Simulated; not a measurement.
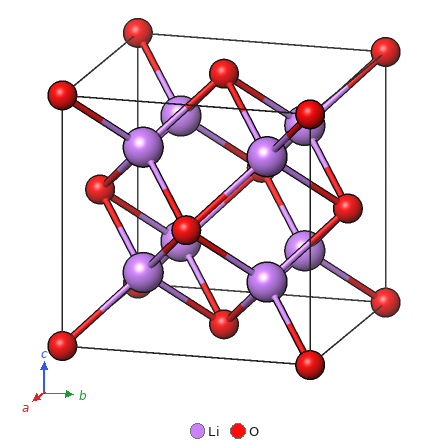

System: Li₂O, space group Fm-3m (No. 225). The picture shows the conventional cell.

Structure:
```xyz
3
Lattice="0.0000 2.2900 2.2900 2.2900 0.0000 2.2900 2.2900 2.2900 0.0000" Properties=species:S:1:pos:R:3 pbc="T T T"
Li    1.1450    1.1450    1.1450
Li    3.4349    3.4349    3.4349
O     0.0000    0.0000    0.0000
```

Computed with an electronic-structure code: perturbation theory at the zone centre of a relaxed insulator, optical modes (intensities summed over a level), dielectric tensors and Born charges, a negative frequency is imaginary, spin-unpolarised plane waves. Level: PBEsol.

| setting | value |
| --- | --- |
| periodic directions | 3 |
| potentials | PAW |
| wave cutoff | 420 eV |
| k mesh | 8×8×8 |

Predict the infrared spectrum of the zone-centre phonons.

The strongest infrared line is at 443.5 cm⁻¹, the only infrared-active level.

```
frequency (cm⁻¹)  degeneracy  infrared ((debye/Å)²/amu)
           443.5           3                         30
           535.0           3                          0
```

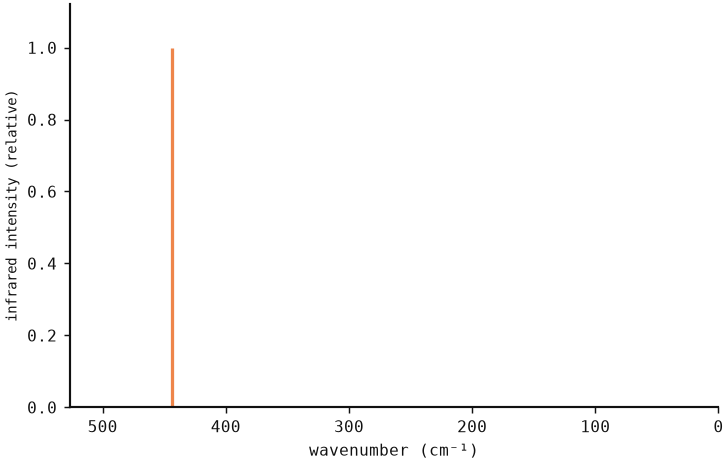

The spectrum is scaled to its strongest line. These are zero-field (TO) frequencies; inactive modes don't show.

The PBEsol phonon run behind this took 8.8 s of wall time on 2 threads of Arm Neoverse N1. Command: `dft run input.yaml --threads 2 --pin off --max-ram 2211MiB --backend cpu --events-out ev --progress --plain --runs-dir out`. The host was shared, so the time is rough. The program was a development build.
